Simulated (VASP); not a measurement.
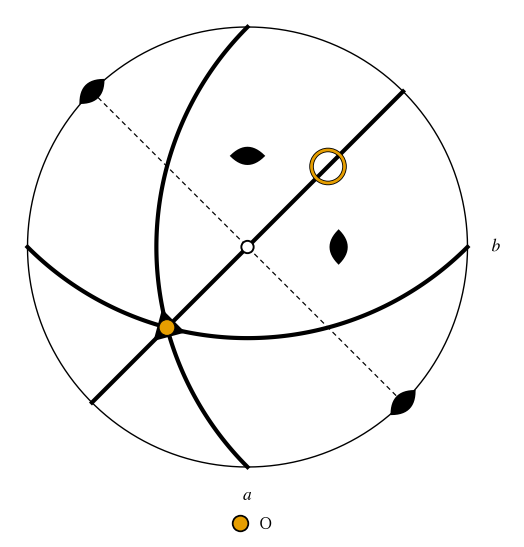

Crystal: Cu₂O, the end point of a relaxation with VASP Kohn-Sham DFT of a periodic cell, PBE with D4, VASP PAW PBE potentials, recommended (VASP). Directions from one copper atom at (1/4, 3/4, 1/4) to its bonded neighbours, in stereographic projection down c (filled: above the plane of the page or in it, open: below). All values are computed from the atomic coordinates in the standard setting (tolerance 0.002 Å).

Neighbours are counted up to 2.36 Å for O. The symmetry elements of the site are drawn in: heavy lines are mirror planes (a heavy rim: a mirror in the plane of the page); lens, triangle, square and hexagon are 2-, 3-, 4- and 6-fold axes, a lens in an open square is −4, a triangle in an open hexagon −6; thin dashed diameters join the ends of axes that lie in the page; a small open circle marks inversion.

```
CELL_PARAMETERS angstrom
4.26211 0.00000 0.00000
0.00000 4.26211 0.00000
0.00000 0.00000 4.26211
ATOMIC_POSITIONS crystal
Cu 0.25000 0.75000 0.25000
Cu 0.25000 0.25000 0.75000
Cu 0.75000 0.25000 0.25000
Cu 0.75000 0.75000 0.75000
O 0.00000 0.00000 0.00000
O 0.50000 0.50000 0.50000
```

> How many neighbours are there, and at what angles?

2: 2 O at 1.85 Å. Angles between bonds: 180° (1×).

> What is the site's symmetry in the crystal?

Point group -3m (D3d), order 12: one threefold axis, three twofold axes, three mirror planes, an inversion centre. In Pn-3m, No. 224, origin choice 1 this is Wyckoff position 4c.

The PBE+D4 cell relaxation behind this (6 atoms in its input) needed 2.4 min on one MPI rank of Intel Xeon Platinum 8488C (Sapphire Rapids). The host was shared, so the time is rough.
